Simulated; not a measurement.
# Hf: 5 runs along one coordinate

System: Hf (1 atom in the cell).
Method: DFT PBE, scalar-relativistic, plane waves, PAW, no spin polarisation.

The 5 runs differ only in the geometry, by a strain of the cell at fixed fractional positions. Against run 3, the strain is εzz = η. The structure derives from an entry of the Crystallography Open Database.

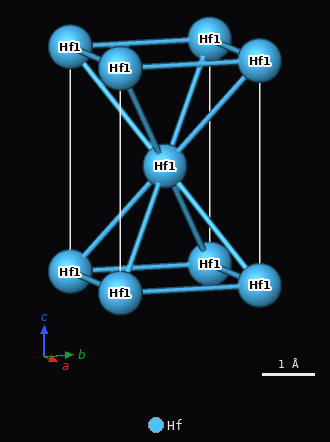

Figure 1. The structure of run 3 (ball-and-stick view of the cell 2 times as large as that of the calculation, set on its symmetry axes, seen slightly off an axis; atoms are numbered from 1 in the order of the input).

### Input of run 3
```yaml
crystal:
  lattice:
    - [0.0, 2.0424, 2.22]
    - [2.0424, 0.0, 2.22]
    - [2.0424, 2.0424, 0.0]
  atoms:
    - { symbol: Hf, position: [0.0, 0.0, 0.0] }
basis:
  ecutwfc: 420
kpoints:
  mp_grid: { grid: [18, 18, 18] }
hamiltonian:
  xc: pbe
scf:
  occupations: { method: gaussian, width: 0.15 }
output:
  forces: true
  stress: true
  eigenvalues: true
```

Lattice vectors (Å) and fractional positions of run 3:
```
   0.000000    2.042400    2.220000
   2.042400    0.000000    2.220000
   2.042400    2.042400    0.000000
Hf  0.000000  0.000000  0.000000
```

Run 2 differs from it as follows:
```diff
-    - [0.0, 2.0424, 2.22]
-    - [2.0424, 0.0, 2.22]
+    - [0.0, 2.0424, 2.1312]
+    - [2.0424, 0.0, 2.1312]
```

### Results, with one run withheld

| run | strain parameter η (%) | free energy per atom, from the lowest run given (meV) | pressure (GPa) |
| --- | --- | --- | --- |
| 1 | −8.0000 | 469.73 | 45.69 |
| 2 | −4.0000 | ? | ? |
| 3 | 0.0000 | 149.96 | 27.58 |
| 4 | 4.0000 | 56.58 | 20.46 |
| 5 | 8.0000 | 0.00 | 14.45 |

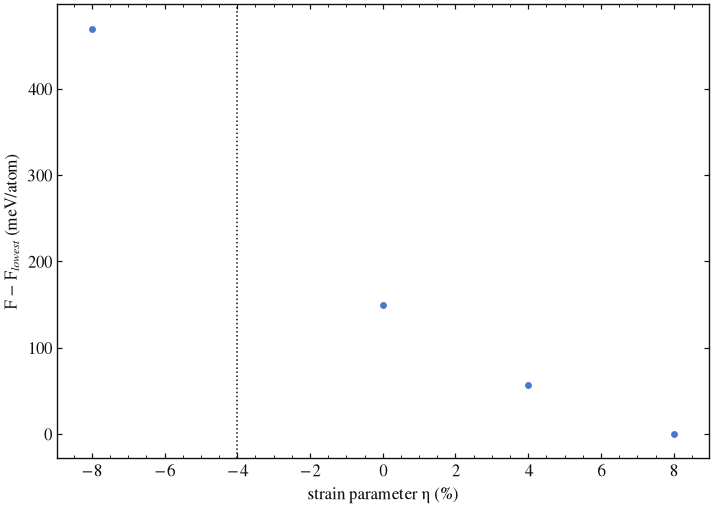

Figure 2. Free energy per atom of the runs given; the dotted line marks run 2.

Fit the runs given and predict run 2.

A quadratic polynomial in the coordinate, fitted to the 4 runs given, misses them by at most 1.64 meV per atom. With x = η − 1.0000, it reads F = 123.2 − 26.686 x + 1.3106 x² (meV per atom). At run 2 it gives 289.39 meV per atom, and the run itself gives 285.30. The fit has no minimum inside this range.

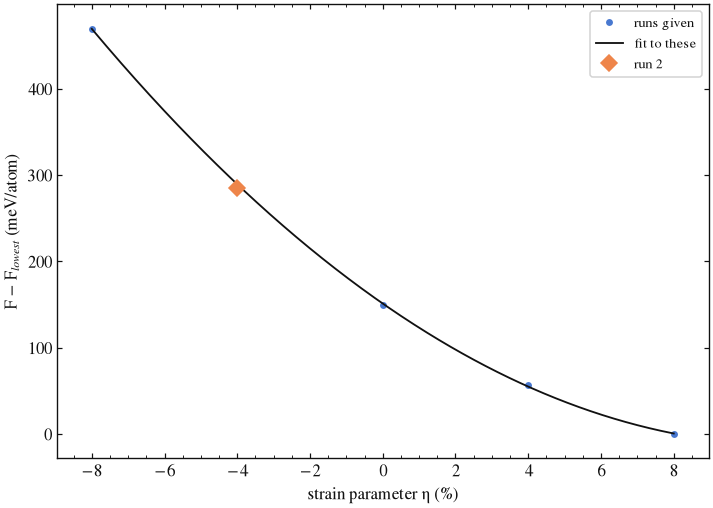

Figure 3. The fit and the withheld run.

### Output, shortened to warnings, some set-up lines, iterations and results (run 2)
```
Basis set: ecut = 420 eV, 331 PW (Γ), exchange–correlation on 40×40×40 points (8 copies of the dense FFT grid, shifted against one another)
Symmetry: 16 space group operations
k-points: 480 of 5832
Initial density: superposition of atomic densities (neutral atoms: chi_scale 0, normalization atom), corrected by the library's trained network
[...]
SCF iter   1: F=—  HF=-15720.845526 eV  |F-HF|=—  |Δ(HF+E_count)|=         —  Δρ=2.54e-3  dr2=3.13e-4  ethr=1.77e-3  ⟨swp⟩=5.4  Hψ=37477  notcnv=0
SCF iter   2: F=—  HF=-15720.845302 eV  |F-HF|=—  |Δ(HF+E_count)|=   2.24e-4  Δρ=1.52e-3  dr2=1.29e-4  ethr=1.20e-6  ⟨swp⟩=2.5  Hψ=19389  notcnv=0
SCF iter   3: F=—  HF=-15720.845328 eV  |F-HF|=—  |Δ(HF+E_count)|=   2.56e-5  Δρ=5.51e-4  dr2=2.14e-5  ethr=4.95e-7  ⟨swp⟩=2.0  Hψ=13924  notcnv=0
SCF iter   4: F=—  HF=-15720.845325 eV  |F-HF|=—  |Δ(HF+E_count)|=   2.63e-6  Δρ=7.03e-5  dr2=2.57e-7  ethr=8.22e-8  ⟨swp⟩=2.0  Hψ=14425  notcnv=0
SCF iter   5: F=—  HF=-15720.845324 eV  |F-HF|=—  |Δ(HF+E_count)|=   1.18e-6  Δρ=3.69e-5  dr2=5.63e-8  ethr=9.87e-10  ⟨swp⟩=3.4  Hψ=16789  notcnv=0
SCF iter   6: F=-15720.845323 eV  HF=-15720.845323 eV  |F-HF|=2.66e-8  |Δ(HF+E_count)|=   3.54e-7  Δρ=2.40e-6  dr2=4.11e-10  ethr=2.16e-10  ⟨swp⟩=7.0  Hψ=42610  notcnv=0
SCF 1 converged in 6 iterations: F = -15720.845323 eV  dr2 = 4.11e-10
SCF converged after 6 iterations
Free energy (F): -15720.845323 eV
Harris-Foulkes:  -15720.845323 eV  (|F-HF|=2.66e-8)
Internal energy: -15720.833379 eV  (E = F + TS)
E sigma→0 (E₀):  -15720.839351 eV
Entropy (-TS):   -0.011944 eV (-11.944 meV/atom)
Fermi energy:    25.317746 eV
--- Per-component energies (eV) ---
  E_band       = 190.982993
  E_kinetic    = 434.924783
  E_local      = -4439.464566  (includes V_loc(G=0)·N_el)
  E_nonlocal   = -1243.161427
  E_hartree    = 2146.813253
  E_xc         = -303.849000
  E_vxc        = -271.172752  (∫ρ·V_xc dr)
  E_paw        = -6930.330947  (= ΣΔE_a)
  E_vpaw       = 1416.229400  (= ΣTr[D̂ρ^β])
  E_aug_tail   = -0.000001  (compensation charges beyond the density's cutoff)
  E_ewald      = -5385.765473
  E_smearing   = -0.011944  (= −TS)
  E_closure    = 0.000000  (closes the sum)
  Σ components = -15720.845323   (vs F -15720.845323, Δ=0.00e0)
--- Forces (eV/Å), atoms counted from 1 ---
  atom   1  Hf    -0.00000000     0.00000000     0.00000000
  max |Σ_I F_I| component: 1.97e-31 eV/Å
--- Stress (GPa, compression-positive) ---
       36.735868       0.000000       0.000000
        0.000000      36.735868       0.000000
        0.000000       0.000000      34.257210
  P = ⅓ Tr σ = 35.9096 GPa (359.096 kbar)
```

Notes: Spin–orbit coupling is left out, which matters for Hf.

Cost: 5 timed runs behind this (PBE single point) took 2.2 to 7.5 s of wall time each (median 6.4 s), on one thread (processor not recorded). The program was a development build.
